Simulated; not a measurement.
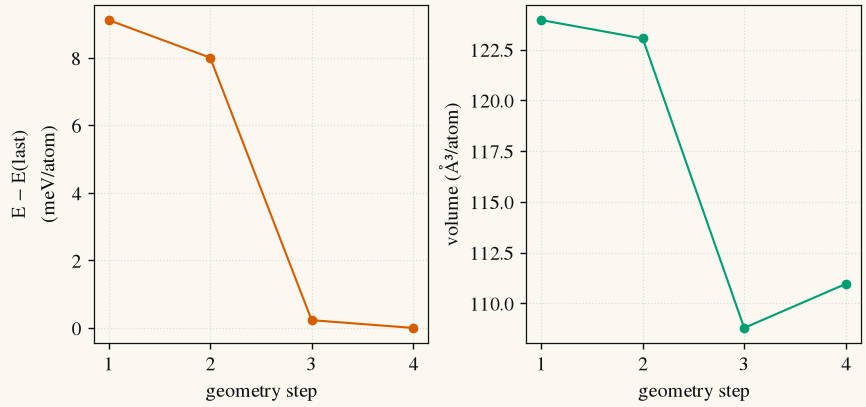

History of a geometry optimisation. The run: Cs (I4/mmm, 1 atom in the cell), by DFT PBE+D3(BJ), scalar-relativistic, plane waves, PAW; cutoff 420 eV, 12×12×12 k-mesh, Gaussian smearing of 0.1 eV. Atoms and cell relax. A closing SCF on a freshly chosen basis isn't drawn.

The optimisation met its thresholds at geometry 4, counting the start as the first. The energy fell by about 9.1 meV/atom from the first step to the last. All forces vanish by symmetry, so only the cell moves. The volume shrinks from 123.9 to 111.0 Å³ per atom (−10 %), overshooting to 108.8 at step 3.

Run time: the PBE+D3(BJ) cell relaxation behind this took 52 s on 2 threads (processor not recorded). The program was a development build.
